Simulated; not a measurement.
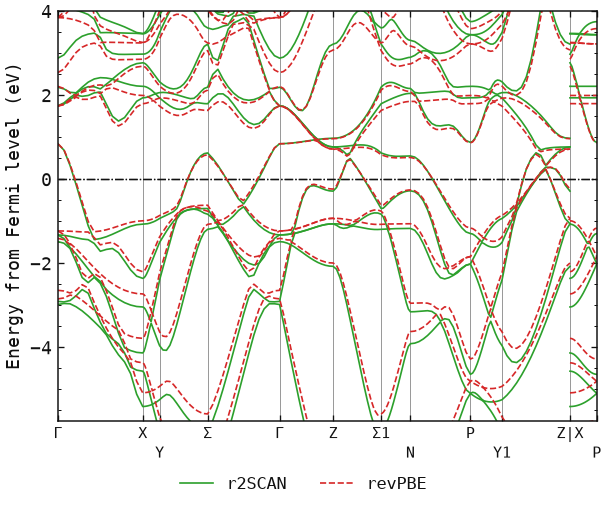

Band structures of TiAl3, space group I4/mmm, 4 atoms in the primitive cell (a = 3.822 Å, c = 8.561 Å (tetragonal axes)), by two methods on the same cell. Each is counted from its own Fermi level.

**What changes from one method to the other?**

Both give a metal. Levels within 1 eV of the Fermi level in either run differ by 0.05 eV on average and by 0.13 eV at most (at Z). Filled levels 1 to 5 eV under it lie 0.20 eV deeper on average in r2SCAN than in revPBE.

Settings. r2SCAN: built-in PAW, no spin polarisation, no spin-orbit coupling, 6×6×6 k mesh, 500 eV cutoff, Fermi-Dirac smearing of 0.05 eV. revPBE: built-in PAW, no spin polarisation, no spin-orbit coupling, 10×10×10 k mesh, 420 eV cutoff, Fermi-Dirac smearing of 0.05 eV.

In reduced coordinates of the cell that was run, X is (0, 0, 0.5), Y is (−0.1, 0.1, 0.5), Σ is (−0.3, 0.3, 0.3), Z is (0.5, 0.5, −0.5), Σ1 is (0.3, 0.7, −0.3), N is (0, 0.5, 0), P is (0.25, 0.25, 0.25) and Y1 is (0.5, 0.5, −0.1). The cell is at 4 GPa in revPBE and 0 GPa in r2SCAN. The PAW data sets were made with another functional. The cell comes from a database of computed structures, and whether it is the stable form of this composition wasn't checked. r2SCAN: the k mesh is coarse, so the values aren't converged.

Wall-clock times with 4 atoms in the input: revPBE band structure, 7.6 s on one thread of Intel Xeon at 2.3 GHz; r2SCAN band structure, 9.2 s on 2 threads of Arm Neoverse V1. The times give a sense of scale, and aren't a controlled comparison. The hosts were shared with other jobs. The program was a development build.
